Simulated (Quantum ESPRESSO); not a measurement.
Run report: BaTiO3, band-structure run (part 2 of 3)

The same run, continued: BaTiO3 (5 atoms in the cell); Kohn-Sham DFT of a periodic cell, r2SCAN, SG15 PBE 1.2, no spin polarisation (Quantum ESPRESSO 7.5); cutoff 1197.3 eV, 5×5×5 k-mesh, fermi-dirac of 0.05 eV. The structure derives from an entry of the Crystallography Open Database.

Geometry of the input (Å; fractional positions):
```
2.8274  1.6324  2.3184
-2.8274  1.6324  2.3184
0.0000  -3.2648  2.3184
Ba 0.0000  0.0000  0.0000
Ti 0.4845  0.4845  0.4845
O  0.5086  0.0175  0.5086
O  0.0175  0.5086  0.5086
O  0.5086  0.5086  0.0175
```

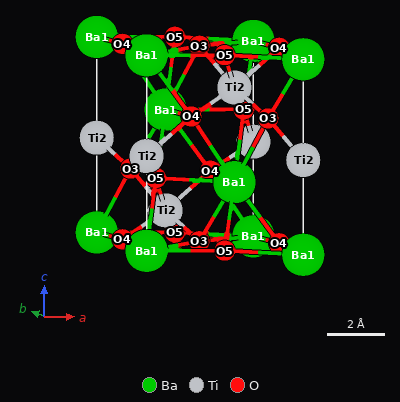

**Figure 1.** The structure as given in the input (ball-and-stick view of the cell 3 times as large as that of the calculation, set on its symmetry axes, seen slightly off an axis; atoms are numbered from 1 in the order of the input). An atom can appear more than once, as a periodic image.

Output, continued:
```
        k(   58) = (   0.5989202   0.1728934  -0.1217342), wk =   0.0320000
        k(   59) = (   0.4491902   0.0864467   0.1217342), wk =   0.0320000
        k(   60) = (   0.4491902  -0.0864467   0.2434685), wk =   0.0320000
        k(   61) = (   0.4491902  -0.2593401   0.3652027), wk =   0.0320000
        k(   62) = (   0.4491902   0.4322334  -0.1217342), wk =   0.0320000
        k(   63) = (   0.4491902   0.2593401   0.0000000), wk =   0.0320000

     Dense  grid:    48393 G-vectors     FFT dimensions: (  45,  45,  45)

     WARNING: libxc functional with ID  497 depends
      on external parameters: check the user_guide of
      QE if you need to modify them or to check their
      default values.

     WARNING: libxc functional with ID  498 depends
      on external parameters: check the user_guide of
      QE if you need to modify them or to check their
      default values.

     Initial potential from superposition of free atoms

     starting charge      39.4956, renormalised to      40.0000
     Starting wfcs are random

     Self-consistent Calculation

     iteration #  1     ecut=    88.00 Ry     beta= 0.50
     Davidson diagonalization with overlap
     ethr =  1.00E-02,  avg # of iterations = 11.5

     total energy              =    -262.94822796 Ry
     estimated scf accuracy    <      58.47701252 Ry

     iteration #  2     ecut=    88.00 Ry     beta= 0.50
     Davidson diagonalization with overlap
     ethr =  1.00E-02,  avg # of iterations =  2.7

     total energy              =    -262.98141023 Ry
     estimated scf accuracy    <       8.11376322 Ry

     iteration #  3     ecut=    88.00 Ry     beta= 0.50
     Davidson diagonalization with overlap
     ethr =  1.00E-02,  avg # of iterations =  2.0

     total energy              =    -263.44017805 Ry
     estimated scf accuracy    <       9.33270231 Ry

     iteration #  4     ecut=    88.00 Ry     beta= 0.50
     Davidson diagonalization with overlap
     ethr =  1.00E-02,  avg # of iterations =  1.0

     total energy              =    -263.51744299 Ry
     estimated scf accuracy    <       0.28943006 Ry

     iteration #  5     ecut=    88.00 Ry     beta= 0.50
     Davidson diagonalization with overlap
     ethr =  7.24E-04,  avg # of iterations =  5.5

     total energy              =    -263.54032070 Ry
     estimated scf accuracy    <       0.11118559 Ry

     iteration #  6     ecut=    88.00 Ry     beta= 0.50
     Davidson diagonalization with overlap
     ethr =  2.78E-04,  avg # of iterations =  1.4

     total energy              =    -263.54241080 Ry
     estimated scf accuracy    <       0.02041811 Ry

     iteration #  7     ecut=    88.00 Ry     beta= 0.50
     Davidson diagonalization with overlap
     ethr =  5.10E-05,  avg # of iterations =  1.9

     total energy              =    -263.54207346 Ry
     estimated scf accuracy    <       0.00981269 Ry

     iteration #  8     ecut=    88.00 Ry     beta= 0.50
     Davidson diagonalization with overlap
     ethr =  2.45E-05,  avg # of iterations =  1.8

     total energy              =    -263.54245406 Ry
     estimated scf accuracy    <       0.00005360 Ry

     iteration #  9     ecut=    88.00 Ry     beta= 0.50
     Davidson diagonalization with overlap
     c_bands:  1 eigenvalues not converged
     c_bands:  1 eigenvalues not converged
     c_bands:  1 eigenvalues not converged
     c_bands:  1 eigenvalues not converged
     ethr =  1.34E-07,  avg # of iterations =  9.1

     total energy              =    -263.54262297 Ry
     estimated scf accuracy    <       0.00018548 Ry

     iteration # 10     ecut=    88.00 Ry     beta= 0.50
     Davidson diagonalization with overlap
     ethr =  1.34E-07,  avg # of iterations =  1.1

     total energy              =    -263.54262363 Ry
     estimated scf accuracy    <       0.00004010 Ry

     iteration # 11     ecut=    88.00 Ry     beta= 0.50
     Davidson diagonalization with overlap
     ethr =  1.00E-07,  avg # of iterations =  1.0

     total energy              =    -263.54262415 Ry
     estimated scf accuracy    <       0.00000088 Ry

     iteration # 12     ecut=    88.00 Ry     beta= 0.50
     Davidson diagonalization with overlap
     ethr =  2.19E-09,  avg # of iterations =  1.5

     total energy              =    -263.54262416 Ry
     estimated scf accuracy    <       0.00000025 Ry

     iteration # 13     ecut=    88.00 Ry     beta= 0.50
     Davidson diagonalization with overlap
     ethr =  6.34E-10,  avg # of iterations =  1.8

     total energy              =    -263.54262417 Ry
     estimated scf accuracy    <       0.00000003 Ry

     iteration # 14     ecut=    88.00 Ry     beta= 0.50
     Davidson diagonalization with overlap
     ethr =  7.10E-11,  avg # of iterations =  3.6

     total energy              =    -263.54262418 Ry
     estimated scf accuracy    <       0.00000001 Ry

     iteration # 15     ecut=    88.00 Ry     beta= 0.50
     Davidson diagonalization with overlap
     ethr =  3.15E-11,  avg # of iterations =  1.5

     End of self-consistent calculation

          k = 0.0000 0.0000 0.0000 (  6031 PWs)   bands (ev):

   -48.9740 -23.9976 -23.9976 -23.9974 -15.5361  -8.0206  -7.3938  -7.3938
    -0.1171  -0.1171  -0.1161   7.6714   7.6729   7.6729   8.6109   8.6109
     8.8389   9.4625   9.5741   9.5741  12.8608  12.8608  12.9870  15.0162
    15.0162  15.6690  15.6690  18.1282

          k = 0.0000-0.1729 0.1217 (  6045 PWs)   bands (ev):

   -48.9736 -24.0174 -23.9969 -23.9967 -15.4931  -8.0517  -7.3836  -7.3404
    -0.0601  -0.0586   0.0111   7.0474   7.5640   7.5759   8.2704   8.3096
     8.6247   8.9134   9.4028   9.4142  12.9212  13.3415  13.4068  15.0117
    15.8452  16.3438  16.4040  19.0718

          k = 0.0000-0.3458 0.2435 (  6026 PWs)   bands (ev):

   -48.9731 -24.0492 -23.9958 -23.9956 -15.4217  -8.1956  -7.3671  -7.1403
     0.0364   0.0407   0.2163   6.1137   7.2825   7.2948   7.9274   7.9488
     8.3353   8.3940   9.0515   9.1476  13.0024  14.1333  14.2378  14.9905
    16.6552  17.5049  17.9331  19.0393

          k =-0.1497 0.0864 0.1217 (  6045 PWs)   bands (ev):

   -48.9736 -24.0174 -23.9969 -23.9967 -15.4931  -8.0517  -7.3836  -7.3404
    -0.0601  -0.0586   0.0111   7.0474   7.5640   7.5759   8.2704   8.3096
     8.6247   8.9134   9.4028   9.4142  12.9212  13.3415  13.4068  15.0117
    15.8452  16.3438  16.4040  19.0710

          k =-0.1497-0.0864 0.2435 (  6045 PWs)   bands (ev):

   -48.9733 -24.0168 -24.0163 -23.9961 -15.4558  -8.0049  -7.3636  -7.3391
    -0.1407   0.0026   0.1233   6.8012   7.2089   7.5299   7.6607   8.0635
     8.4410   8.9045   9.2224   9.4187  13.3353  13.4415  13.6507  15.4012
    16.3479  16.8829  17.1121  19.1831

          k =-0.1497-0.2593 0.3652 (  6050 PWs)   bands (ev):

   -48.9727 -24.0481 -24.0151 -23.9950 -15.3934  -8.0420  -7.3386  -7.2035
    -0.0795   0.0999   0.1189   6.0610   6.8766   7.0802   7.3058   7.8054
     8.3573   8.7219   9.0026   9.3079  13.4309  14.1784  14.2873  15.4645
    17.1945  17.8688  18.6355  19.5563

          k =-0.1497 0.4322-0.1217 (  6047 PWs)   bands (ev):

   -48.9727 -24.0482 -24.0151 -23.9950 -15.3929  -8.0435  -7.3395  -7.2030
    -0.0849   0.1027   0.1285   6.0382   6.7687   7.2160   7.3005   7.8167
     8.3867   8.6795   8.9886   9.3308  13.4169  14.1573  14.2903  15.4607
    17.2037  17.8614  18.6351  19.5650

          k =-0.1497 0.2593 0.0000 (  6036 PWs)   bands (ev):

   -48.9733 -24.0178 -24.0153 -23.9961 -15.4552  -8.0074  -7.3660  -7.3371
    -0.1425   0.0023   0.1355   6.7899   7.0743   7.5205   7.8045   8.0747
     8.4820   8.8281   9.2487   9.4591  13.2408  13.4768  13.6345  15.3910
    16.3799  16.8617  17.1155  19.2016

          k =-0.2995 0.1729 0.2435 (  6026 PWs)   bands (ev):

   -48.9731 -24.0492 -23.9958 -23.9956 -15.4217  -8.1956  -7.3671  -7.1402
     0.0364   0.0407   0.2163   6.1137   7.2825   7.2947   7.9274   7.9488
     8.3353   8.3940   9.0515   9.1476  13.0024  14.1333  14.2378  14.9905
    16.6552  17.5049  17.9331  19.0393

          k =-0.2995-0.0000 0.3652 (  6050 PWs)   bands (ev):

   -48.9727 -24.0481 -24.0151 -23.9950 -15.3934  -8.0420  -7.3386  -7.2035
    -0.0795   0.0999   0.1189   6.0610   6.8766   7.0802   7.3058   7.8054
     8.3573   8.7219   9.0025   9.3079  13.4309  14.1784  14.2873  15.4645
    17.1945  17.8688  18.6355  19.5550

          k =-0.2995-0.1729 0.4869 (  6046 PWs)   bands (ev):

   -48.9721 -24.0464 -24.0462 -23.9939 -15.3462  -7.7968  -7.3107  -7.2748
    -0.1886  -0.1023   0.2248   5.8590   6.1763   6.3358   7.3198   7.3962
     8.3637   8.8502   9.0801   9.7825  14.1909  14.2489  14.5926  15.6235
    18.2002  18.4967  18.9002  20.3456

          k =-0.2995 0.5187 0.0000 (  6042 PWs)   bands (ev):

   -48.9721 -24.0472 -24.0455 -23.9939 -15.3459  -7.7978  -7.3175  -7.2682
    -0.1931  -0.0933   0.2247   5.8372   6.0844   6.4538   7.2920   7.4262
     8.3632   8.8912   9.0304   9.7852  14.1748  14.2475  14.5983  15.6187
    18.1690  18.5280  18.9161  20.3442

          k =-0.2995 0.3458 0.1217 (  6047 PWs)   bands (ev):

   -48.9727 -24.0482 -24.0151 -23.9950 -15.3929  -8.0435  -7.3395  -7.2029
    -0.0849   0.1027   0.1285   6.0382   6.7687   7.2160   7.3005   7.8167
     8.3867   8.6795   8.9886   9.3308  13.4169  14.1573  14.2903  15.4607
    17.2037  17.8614  18.6351  19.5650

          k = 0.1497 0.0864 0.1217 (  6045 PWs)   bands (ev):

   -48.9736 -24.0174 -23.9969 -23.9967 -15.4931  -8.0517  -7.3836  -7.3404
    -0.0601  -0.0586   0.0111   7.0474   7.5640   7.5759   8.2704   8.3096
     8.6247   8.9134   9.4028   9.4142  12.9212  13.3415  13.4068  15.0117
    15.8452  16.3438  16.4040  19.0706

          k = 0.1497-0.0864 0.2435 (  6045 PWs)   bands (ev):

   -48.9733 -24.0168 -24.0163 -23.9961 -15.4558  -8.0049  -7.3636  -7.3391
    -0.1407   0.0026   0.1233   6.8012   7.2089   7.5299   7.6607   8.0635
     8.4410   8.9045   9.2224   9.4187  13.3353  13.4415  13.6507  15.4012
    16.3479  16.8829  17.1121  19.1832

          k = 0.1497-0.2593 0.3652 (  6050 PWs)   bands (ev):

   -48.9727 -24.0481 -24.0151 -23.9950 -15.3934  -8.0420  -7.3386  -7.2035
    -0.0795   0.0999   0.1189   6.0610   6.8766   7.0802   7.3058   7.8054
     8.3573   8.7219   9.0026   9.3079  13.4309  14.1784  14.2873  15.4645
    17.1945  17.8688  18.6355  19.5546

          k = 0.1497 0.4322-0.1217 (  6047 PWs)   bands (ev):

   -48.9727 -24.0482 -24.0151 -23.9950 -15.3929  -8.0435  -7.3395  -7.2030
    -0.0849   0.1027   0.1285   6.0382   6.7687   7.2160   7.3005   7.8167
     8.3867   8.6795   8.9887   9.3308  13.4169  14.1573  14.2903  15.4607
    17.2037  17.8614  18.6351  19.5650

          k = 0.1497 0.2593 0.0000 (  6036 PWs)   bands (ev):

   -48.9733 -24.0178 -24.0153 -23.9961 -15.4552  -8.0074  -7.3660  -7.3371
    -0.1424   0.0023   0.1355   6.7899   7.0743   7.5205   7.8045   8.0747
     8.4820   8.8281   9.2487   9.4591  13.2408  13.4768  13.6345  15.3910
    16.3799  16.8617  17.1155  19.2017

          k =-0.0000 0.1729 0.2435 (  6045 PWs)   bands (ev):

   -48.9733 -24.0168 -24.0163 -23.9961 -15.4558  -8.0049  -7.3636  -7.3391
    -0.1407   0.0026   0.1233   6.8012   7.2089   7.5299   7.6607   8.0635
     8.4410   8.9045   9.2224   9.4187  13.3353  13.4415  13.6507  15.4012
    16.3479  16.8829  17.1121  19.1831

          k =-0.0000-0.0000 0.3652 (  6031 PWs)   bands (ev):

   -48.9729 -24.0159 -24.0156 -24.0156 -15.4227  -7.9176  -7.3410  -7.3409
    -0.1882  -0.1881   0.2802   6.5740   7.1640   7.1640   7.7671   7.7671
     7.8584   9.1969   9.2175   9.2175  13.7100  13.7149  13.7149  16.3226
    16.3226  17.4657  17.4657  18.9386

          k =-0.0000-0.1729 0.4869 (  6056 PWs)   bands (ev):

   -48.9723 -24.0471 -24.0144 -24.0143 -15.3669  -7.8843  -7.3039  -7.2288
    -0.2658  -0.1529   0.1795   6.0345   6.7370   7.0849   7.1485   7.6028
     7.9703   8.9367   9.2439   9.2452  13.8139  14.3081  14.3364  16.2669
    17.3645  18.2678  18.6676  19.4082

          k =-0.0000 0.5187 0.0000 (  6046 PWs)   bands (ev):

   -48.9723 -24.0472 -24.0144 -24.0143 -15.3663  -7.8862  -7.3040  -7.2298
    -0.2643  -0.1555   0.1916   5.9932   6.6346   7.0996   7.2980   7.5854
     7.9683   8.9449   9.2301   9.2695  13.7991  14.2569  14.3397  16.2736
    17.3771  18.2546  18.6495  19.4046

          k =-0.0000 0.3458 0.1217 (  6032 PWs)   bands (ev):

   -48.9729 -24.0176 -24.0156 -24.0140 -15.4217  -7.9195  -7.3438  -7.3411
    -0.1873  -0.1857   0.2941   6.5199   7.0295   7.1706   7.7556   7.7735
     8.0273   9.0811   9.3055   9.3389  13.4910  13.7271  13.7565  16.3286
    16.3781  17.4382  17.4459  18.9169

          k =-0.1497 0.2593 0.3652 (  6050 PWs)   bands (ev):

   -48.9727 -24.0481 -24.0151 -23.9950 -15.3934  -8.0420  -7.3386  -7.2035
    -0.0795   0.0999   0.1189   6.0610   6.8766   7.0802   7.3058   7.8054
     8.3573   8.7219   9.0025   9.3079  13.4309  14.1784  14.2873  15.4645
    17.1945  17.8688  18.6355  19.5573

          k =-0.1497 0.0864 0.4869 (  6056 PWs)   bands (ev):

   -48.9723 -24.0471 -24.0144 -24.0143 -15.3669  -7.8843  -7.3039  -7.2288
    -0.2658  -0.1529   0.1795   6.0345   6.7370   7.0849   7.1485   7.6028
     7.9702   8.9367   9.2439   9.2452  13.8139  14.3081  14.3364  16.2669
    17.3645  18.2678  18.6676  19.4079

          k =-0.1497-0.0864 0.6087 (  6036 PWs)   bands (ev):

   -48.9718 -24.0456 -24.0453 -24.0132 -15.3228  -7.6276  -7.2679  -7.2439
    -0.3916  -0.3872  -0.0405   5.8653   6.3312   6.6184   7.2122   7.4915
     7.6885   9.1238   9.3142   9.7753  14.3819  14.4440  14.6655  16.6241
    18.1221  18.5432  18.9640  19.3311

          k =-0.1497 0.6051 0.1217 (  6023 PWs)   bands (ev):

   -48.9718 -24.0464 -24.0446 -24.0131 -15.3224  -7.6256  -7.2746  -7.2412
    -0.3996  -0.3797  -0.0330   5.8308   6.2955   6.6587   7.1840   7.5313
     7.7022   9.1661   9.3000   9.7750  14.3311  14.4342  14.6776  16.6301
    18.0900  18.5363  18.9838  19.2799

          k =-0.1497 0.4322 0.2435 (  6054 PWs)   bands (ev):

   -48.9723 -24.0471 -24.0157 -24.0131 -15.3663  -7.8821  -7.3064  -7.2318
    -0.2646  -0.1558   0.1938   6.0093   6.6550   7.0490   7.1897   7.6066
     8.0035   9.0654   9.2113   9.2844  13.6819  14.2473  14.3875  16.3180
    17.3437  18.2472  18.6418  19.2875

          k = 0.4492-0.0864-0.1217 (  6047 PWs)   bands (ev):

   -48.9727 -24.0482 -24.0151 -23.9950 -15.3929  -8.0435  -7.3395  -7.2029
    -0.0849   0.1027   0.1285   6.0382   6.7687   7.2160   7.3005   7.8167
     8.3867   8.6795   8.9886   9.3308  13.4169  14.1573  14.2903  15.4607
    17.2037  17.8614  18.6351  19.5651

          k = 0.4492-0.2593-0.0000 (  6046 PWs)   bands (ev):

   -48.9723 -24.0472 -24.0144 -24.0143 -15.3663  -7.8862  -7.3040  -7.2298
    -0.2643  -0.1555   0.1916   5.9932   6.6346   7.0996   7.2980   7.5854
     7.9683   8.9449   9.2301   9.2695  13.7991  14.2569  14.3397  16.2736
    17.3771  18.2546  18.6495  19.4046

          k = 0.4492-0.4322 0.1217 (  6023 PWs)   bands (ev):

   -48.9718 -24.0464 -24.0446 -24.0131 -15.3224  -7.6256  -7.2746  -7.2412
    -0.3996  -0.3797  -0.0330   5.8308   6.2955   6.6587   7.1840   7.5313
     7.7022   9.1661   9.3000   9.7750  14.3311  14.4342  14.6776  16.6301
    18.0900  18.5363  18.9838  19.2803
```

Timing: the r2SCAN band structure behind this (5 atoms in its input) took 4.3 min of wall time on 4 MPI ranks of AMD EPYC 7R43 (Zen 3). The host was shared with other jobs.
